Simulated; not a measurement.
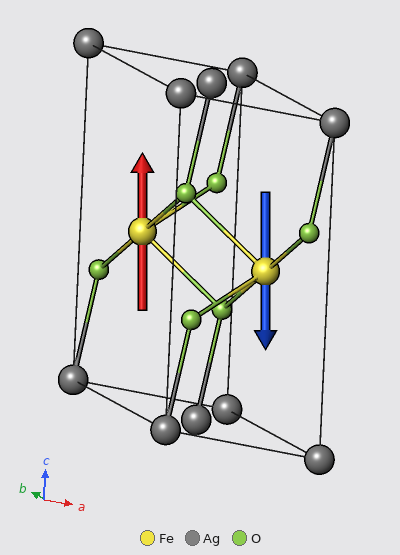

Ball-and-stick representation of a periodic structure, projected slightly off an axis. Atoms at the boundary of the cell (the run's own, in a reduced setting) (the box) are drawn once for each face, edge or corner they touch. Arrows are the site magnetic moments above 0.25 μB (those induced on non-metal atoms are left out); longer means larger, and red and blue are up and down (without spin-orbit coupling the axis itself is arbitrary).

This is the lowest state found for FeAgO₂. Results below were computed with DFT, PAW plane waves, r2SCAN; the settings were 500 eV cutoff, k-points about 0.34 Å⁻¹ apart, Fermi-Dirac smearing of 0.1 eV, collinear spins.

Q: Characterise the magnetic order.

A: Antiferromagnetic (within this cell). Site moments: 1 Fe +3.9 μB and 1 Fe −3.9 μB. The net spin moment of the whole cell is 0.0 μB.

Provenance: a structure as deposited in the Crystallography Open Database, scaled to 103.3 % of the listed volume; not relaxed. It was run through an electronic-structure code as a DFT input.

At this level of theory the cell isn't at rest (stretched, at -5 GPa), so its distances can differ from those at equilibrium, the more so the softer the solid, and its magnetic state may change on relaxation.

The run behind this (8 atoms in its input) took 10 min on one thread (processor not recorded). The program was a development build.
